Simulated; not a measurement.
**Geometry relaxation of GaN**

System: GaN (P6₃mc, 4 atoms in the cell).
Method: DFT PBE, scalar-relativistic, plane waves, PAW, no spin polarisation.

The structure derives from an entry of the Crystallography Open Database. It belongs to a series of runs on one base structure; here: volume × 1.06, shape and atoms relaxed.

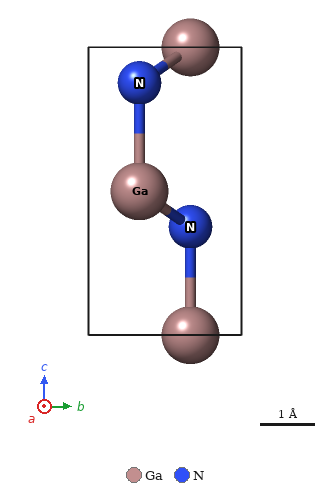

*The structure as given in the input (ball-and-stick view of the cell of the calculation, along the a axis).*

Near neighbours in the crystal (not all of them lie inside the picture): Ga has 4 N at 2.01 Å; N has 4 Ga at 2.01 Å.

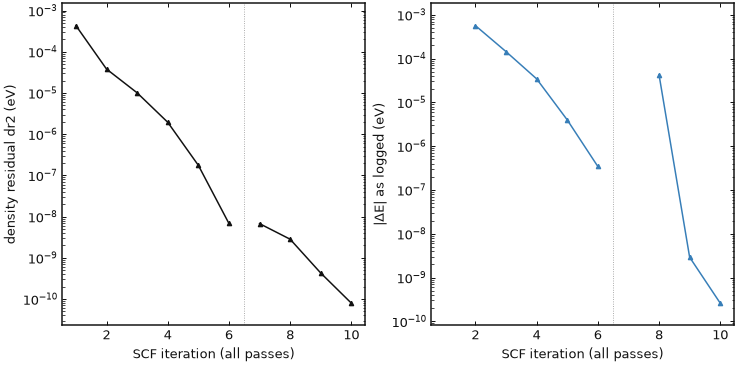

*Convergence of the self-consistent field: density residual dr2 and size of the energy change against the SCF iteration. The dotted lines part the SCF passes of the relaxation: geometry steps, rejected trials and re-solves on a re-selected basis.*

The passes take 6 and 4 iterations.

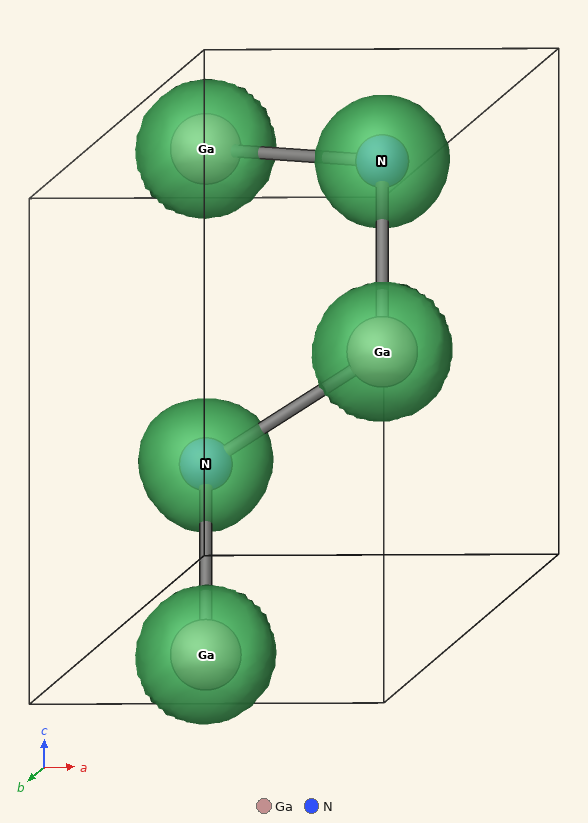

*Isosurface of the valence charge density (pseudo) at 1.5 e/Å³ (green), seen at an oblique angle. Sticks mark near contacts. The outline is the cell set on symmetry axes.*

At this value the density breaks into separate islands; it holds about 60 % of the electrons treated as valence (semicore included). It is pinched off along the Ga–N (2.01 Å) contacts. On the grid the lowest density along these lines, outside the cores, is 0.65 e/Å³ (Ga–N, 2.01 Å). In a PAW calculation such maps are meaningful between the atoms, not at the nuclei.

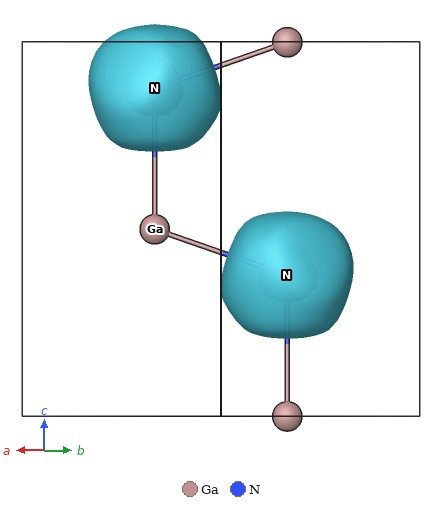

*Isosurface of the ELF at 0.65 (cyan), seen along [110]. Core shells and regions of very low density are left out. Sticks mark near contacts. The outline is the cell set on symmetry axes.*

Profiles from the grid: Ga–N (2.01 Å): the ELF is about 0.45 at the midpoint.

The input and output of the run follow.

Input:
```yaml
crystal:
  lattice:
    - [3.2815513886, 0.0, 0.0]
    - [-1.6407756943, 2.8419068663, 0.0]
    - [0.0, 0.0, 5.3458611201]
  atoms:
    - { symbol: Ga, position: [0.3333333333, 0.6666666667, -0.0008683119] }
    - { symbol: Ga, position: [0.6666666667, 0.3333333333, 0.4991316881] }
    - { symbol: "N", position: [0.3333333333, 0.6666666667, 0.3758683119] }
    - { symbol: "N", position: [0.6666666667, 0.3333333333, 0.8758683119] }
basis:
  ecutwfc: 420
kpoints:
  mp_grid: { grid: [12, 12, 6] }
hamiltonian:
  xc: pbe
scf:
  occupations: { method: gaussian, width: 0.02 }
output:
  forces: true
  stress: true
  eigenvalues: true
  write_density: true
  write_potential: true
  elf: true
  volumetric_format: npy
relax:
  adjacent_minimum: "off"
  f_tol: 0.01
  max_steps: 30
  cell: { stress_tol: 0.1, fix: [volume] }
```

Run as:
```bash
dft run input.yaml --threads 1 --pin off --max-ram 2560MiB --backend cpu --events-out ev --progress --plain --runs-dir out
```

What the program printed:
```
Engine: dft, aarch64-unknown-linux-gnu
Pseudopotentials: kind: paw
Pseudopotential: Ga, paw, valence charge 13, recommended cutoff 420 eV (normal), Ga.paw
Pseudopotential: N, paw, valence charge 5, recommended cutoff 420 eV (normal), N.paw
Functional definition: PBE
  parameter kappa = 0.804
  parameter beta = 0.06672455060314922
  exchange = pbe_x(kappa = kappa, mu = beta*pi^2/3)
  correlation = pbe_c(beta = beta)
Crystal: 4 atoms, lattice volume = 49.855 Å³
Basis set: ecut = 420 eV, 989 PW (Γ), exchange–correlation on 48×48×72 points (8 copies of the dense FFT grid, shifted against one another)
Bands: 22, of which v1, the nominal top of the filled ones, is band 18 counted from 1 (17 counted from 0)
Symmetry: 12 space group operations
Space group: P63mc (ITA 186), of the structure as read, at distance tolerance 3.7e-5 Å
k-points: 76 of 864 (time reversal used)
Non-local potential: Ga, projectors of the file, l = 0: 2, l = 1: 2, l = 2: 3, l = 3: 1
Non-local potential: N, projectors of the file, l = 0: 2, l = 1: 2, l = 2: 1
PAW form: soft (Blöchl's): semilocal exchange-correlation on the pseudo side does not see the compensation charge
PAW one-centre angular grid: Ga, 590 points (default); XC on 64 Gauss nodes
PAW one-centre angular grid: N, 110 points (default); XC on 64 Gauss nodes
Initial density: superposition of atomic densities (neutral atoms: chi_scale 0, normalization atom), corrected by the library's trained network
Initial wavefunctions: pseudopotential atomic-orbital guess
Functional: x = pbe(κ = 0.804, μ = 0.2195149727645171), c = pbe(β = 0.06672455060314922)
SCF iter   1: F=—  HF=-8335.754910 eV  |F-HF|=—  |Δ(HF+E_count)|=         —  Δρ=1.04e-3  dr2=4.32e-4  ethr=1.77e-3  ⟨swp⟩=5.5  Hψ=6878  notcnv=0
preconditioner: auto → Resta (q_TF=auto, 2.584 Å⁻¹)  ε∞=4.9  [insulator: Δε(μ)=1.316 eV  Ē_g=15.989 eV  σ=0.020 eV  W_gap=1.00  n_scr=22 (ndim 8)  ℏωp=31.6 eV  f_vac=0.014  D(μ)=0.00/eV (n_scr^D=0)  ε∞_Penn≈4.9]
SCF iter   2: F=—  HF=-8335.755474 eV  |F-HF|=—  |Δ(HF+E_count)|=   5.65e-4  Δρ=4.13e-4  dr2=3.81e-5  ethr=1.20e-6  ⟨swp⟩=2.0  Hψ=3853  notcnv=0
SCF iter   3: F=—  HF=-8335.755618 eV  |F-HF|=—  |Δ(HF+E_count)|=   1.44e-4  Δρ=1.99e-4  dr2=1.01e-5  ethr=1.06e-7  ⟨swp⟩=2.0  Hψ=2790  notcnv=0
SCF iter   4: F=—  HF=-8335.755653 eV  |F-HF|=—  |Δ(HF+E_count)|=   3.44e-5  Δρ=6.96e-5  dr2=1.95e-6  ethr=2.82e-8  ⟨swp⟩=2.0  Hψ=2999  notcnv=0
SCF iter   5: F=—  HF=-8335.755657 eV  |F-HF|=—  |Δ(HF+E_count)|=   3.98e-6  Δρ=2.56e-5  dr2=1.76e-7  ethr=5.41e-9  ⟨swp⟩=2.0  Hψ=3039  notcnv=0
SCF iter   6: F=-8335.755657 eV  HF=-8335.755657 eV  |F-HF|=4.59e-9  |Δ(HF+E_count)|=   3.44e-7  Δρ=4.13e-6  dr2=6.83e-9  ethr=2.78e-10  ⟨swp⟩=8.5  Hψ=11069  notcnv=0
SCF 1 converged in 6 iterations: F = -8335.755657 eV  dr2 = 6.83e-9
  greatest PAW one-centre occupation: 0.995 electrons in one spin orbital (limit 2), on the Ga atom at site 0 (counted from 0), in its partial waves of l = 2
relax step   1: F+E_penalty+E_count = -8335.75565711 eV  Δ(F+E_penalty+E_count) = +0.000e0 eV  max|allowed force component| = 8.925e-3 eV/Å  Δτ_max = 0.0000 Å  P = -8.811 GPa  Ω = 49.855 Å³  fix = [volume]  reactions: volume -8.811 GPa  (6 SCF iters, dr2 threshold 1.00e-7 eV, accepted)
Initial density: handed on by an earlier stage of this run
Initial wavefunctions: pseudopotential atomic-orbital guess (no wavefunctions were taken with the density)
iter 1 solved again at ethr=2.66e-8 eV; its pass at ethr=3.10e-3 eV (dr2=9.59e-6 eV) is discarded
SCF iter   1: F=—  HF=-8335.755614 eV  |F-HF|=—  |Δ(HF+E_count)|=         —  Δρ=4.14e-6  dr2=6.77e-9  ethr=2.66e-8  ⟨swp⟩=3.1  Hψ=11953  notcnv=0
preconditioner: auto → Resta (q_TF=auto, 2.584 Å⁻¹)  ε∞=4.9  [insulator: Δε(μ)=1.325 eV  Ē_g=15.994 eV  σ=0.020 eV  W_gap=1.00  n_scr=22 (ndim 8)  ℏωp=31.6 eV  f_vac=0.016  D(μ)=0.00/eV (n_scr^D=0)  ε∞_Penn≈4.9]
SCF iter   2: F=—  HF=-8335.755657 eV  |F-HF|=—  |Δ(HF+E_count)|=   4.27e-5  Δρ=2.79e-6  dr2=2.83e-9  ethr=1.88e-11  ⟨swp⟩=2.0  Hψ=3044  notcnv=0
SCF iter   3: F=—  HF=-8335.755657 eV  |F-HF|=—  |Δ(HF+E_count)|=   2.91e-9  Δρ=8.80e-7  dr2=4.28e-10  ethr=7.87e-12  ⟨swp⟩=2.1  Hψ=2901  notcnv=0
SCF iter   4: F=-8335.755657 eV  HF=-8335.755657 eV  |F-HF|=3.64e-12  |Δ(HF+E_count)|=  2.60e-10  Δρ=3.81e-7  dr2=7.95e-11  ethr=1.00e-12  ⟨swp⟩=6.0  Hψ=8566  notcnv=0
SCF 2 converged in 4 iterations: F = -8335.755657 eV  dr2 = 7.95e-11
relax step   2: F+E_penalty+E_count = -8335.75565711 eV  Δ(F+E_penalty+E_count) = -2.168e-9 eV  max|allowed force component| = 8.916e-3 eV/Å  Δτ_max = 0.0000 Å  P = -8.811 GPa  Ω = 49.855 Å³  fix = [volume]  reactions: volume -8.811 GPa  stress off target by 6.03e-2 GPa on what of the cell is left free  SCF on the basis re-selected at this cell (its energy is not comparable with the rows above)  (4 SCF iters)
basis re-selected at this cell: Δ(F+E_penalty+E_count) = -2.168e-9 eV, ΔP = +0.000 GPa vs the last step (what re-selecting the basis moved, of the pressure what is left beyond the Pulay correction that the steps carried, after the strain that the cell walked since its last selection, with what the two solves' SCF thresholds leave and, on support functions, any second-order correction that the steps lacked; it is no measure of the basis error at this ecutwfc). This SCF's stress stands 6.03e-2 GPa from its target on what of the cell is left free (relax.cell.stress_tol is 1.00e-1 GPa) and its largest allowed force component is 8.92e-3 eV/Å (relax.f_tol is 1.00e-2 eV/Å): within both
SCF converged after 4 iterations
Free energy (F): -8335.755657 eV
Harris-Foulkes:  -8335.755657 eV  (|F-HF|=3.64e-12)
Internal energy: -8335.755657 eV  (E = F + TS)
E sigma→0 (E₀):  -8335.755657 eV
Fermi energy:    9.089547 eV
--- Per-component energies (eV) ---
  E_band       = -51.257999
  E_kinetic    = 487.628394
  E_local      = -4039.860706  (includes V_loc(G=0)·N_el)
  E_nonlocal   = 948.364301
  E_hartree    = 1846.832295
  E_xc         = -255.139557
  E_vxc        = -264.995340  (∫ρ·V_xc dr)
  E_paw        = -4241.123552  (= ΣΔE_a)
  E_vpaw       = -876.059214  (= ΣTr[D̂ρ^β])
  E_aug_tail   = -0.000111  (compensation charges beyond the density's cutoff)
  E_ewald      = -3082.456721
  E_smearing   = -0.000000  (= −TS)
  E_closure    = 0.000000  (closes the sum)
  Σ components = -8335.755657   (vs F -8335.755657, Δ=0.00e0)
--- Forces (eV/Å), atoms counted from 1 ---
  atom   1  Ga     0.00000000    -0.00000000    -0.00891618
  atom   2  Ga    -0.00000000     0.00000000    -0.00891618
  atom   3  N     -0.00000000    -0.00000000     0.00891664
  atom   4  N     -0.00000000     0.00000000     0.00891664
  max |Σ_I F_I| component: 9.09e-7 eV/Å
--- Stress (GPa, compression-positive) ---
       -8.841257       0.000000       0.000000
        0.000000      -8.841257       0.000000
        0.000000       0.000000      -8.750743
  P = ⅓ Tr σ = -8.8111 GPa (-88.111 kbar)
--- Band table (eV; the first three rows and the last of 76) ---
  k-point 0: bands = ["-6.8434", "-6.2388", "-5.0139", "-5.0013", "-5.0013", "-4.9556", "-4.9556", "-4.8135", "-4.8135", "-4.7379", "-4.7379", "-3.4620", "1.9232", "7.4996", "7.4996", "8.3965", "8.4267", "8.4267", "9.7521", "12.1238", "17.1129", "17.8308"]
  k-point 1: bands = ["-6.7783", "-6.2522", "-5.0003", "-5.0003", "-4.9851", "-4.9605", "-4.9605", "-4.8066", "-4.8066", "-4.7414", "-4.7414", "-3.6912", "2.3416", "7.5315", "7.5587", "7.5587", "8.3616", "8.3616", "10.5077", "12.1774", "16.9284", "17.8684"]
  k-point 2: bands = ["-6.6127", "-6.3060", "-4.9956", "-4.9956", "-4.9725", "-4.9725", "-4.8725", "-4.7893", "-4.7893", "-4.7519", "-4.7519", "-4.1740", "3.3860", "6.1617", "7.7221", "7.7221", "8.1854", "8.1854", "11.4919", "12.2626", "16.5501", "16.9747"]
  k-point 75: bands = ["-6.1265", "-6.1265", "-4.9071", "-4.9071", "-4.8975", "-4.8975", "-4.7949", "-4.7949", "-4.7762", "-4.7762", "-3.0522", "-3.0522", "2.6436", "2.6436", "4.6757", "4.6757", "7.1106", "7.1106", "14.2863", "14.2863", "15.5219", "15.5219"]
--- Relaxed structure (1 steps of the walk, 1 accepted, 1 SCFs on fresh bases) ---
  F+E_penalty+E_count = -8335.75565711 eV   max|allowed force component| = 8.916e-3 eV/Å   (the final SCF, on the basis selected at the relaxed cell)
  cell:  # Å, volume = 49.8548 Å³
    - [3.2815513885701506, 0.0, 0.0]
    - [-1.6407756942850753, 2.8419068663258504, 0.0]
    - [0.0, 0.0, 5.3458611201]
  atoms:
    - { symbol: Ga, position: [0.3333333333333333, 0.6666666666666666, -0.0008683119000000001] }
    - { symbol: Ga, position: [0.6666666666666665, 0.3333333333333333, 0.4991316881000001] }
    - { symbol: N, position: [0.3333333333333333, 0.6666666666666666, 0.3758683119] }
    - { symbol: N, position: [0.6666666666666665, 0.3333333333333333, 0.8758683119000001] }
```

Trajectory as extended XYZ (Å, eV, eV/Å), 2 frames, from step=1 to step=2:
```
4
Lattice="3.2816 0.0000 0.0000 -1.6408 2.8419 0.0000 0.0000 0.0000 5.3459" Properties=species:S:1:pos:R:3:forces:R:3 step=1 energy=-8335.75566 pressure_GPa=-8.81
Ga    0.0000    1.8946   -0.0046    0.0000   0.0000  -0.0089
Ga    1.6408    0.9473    2.6683    0.0000   0.0000  -0.0089
N     0.0000    1.8946    2.0093    0.0000   0.0000   0.0089
N     1.6408    0.9473    4.6823    0.0000   0.0000   0.0089
4
Lattice="3.2816 0.0000 0.0000 -1.6408 2.8419 0.0000 0.0000 0.0000 5.3459" Properties=species:S:1:pos:R:3:forces:R:3 step=2 energy=-8335.75566 pressure_GPa=-8.81
Ga    0.0000    1.8946   -0.0046    0.0000   0.0000  -0.0089
Ga    1.6408    0.9473    2.6683    0.0000   0.0000  -0.0089
N     0.0000    1.8946    2.0093    0.0000   0.0000   0.0089
N     1.6408    0.9473    4.6823    0.0000   0.0000   0.0089
```

Summary:

- outcome: converged
- space group (tolerance 0.01 Å): P6₃mc (186)
- electrons treated: 36
- free energy: −8335.7557 eV
- Fermi energy: 9.090 eV
- gap on the k-point mesh: 1.33 eV
- pressure: −8.81 GPa
- final volume: 49.85 Å³
- largest force (length of the vector) at the end: 0.009 eV/Å
- final cell: a = 3.282 Å, b = 3.282 Å, c = 5.346 Å, α = 90.00°, β = 90.00°, γ = 120.00°
- hardware: 1 thread of Arm Neoverse V2, 24 GiB of memory available, shared host
- wall time: 16 s
- peak memory: 0.38 GiB

Remarks:

The cell is under a tension of 8.8 GPa at this level, so it is not at its equilibrium volume.
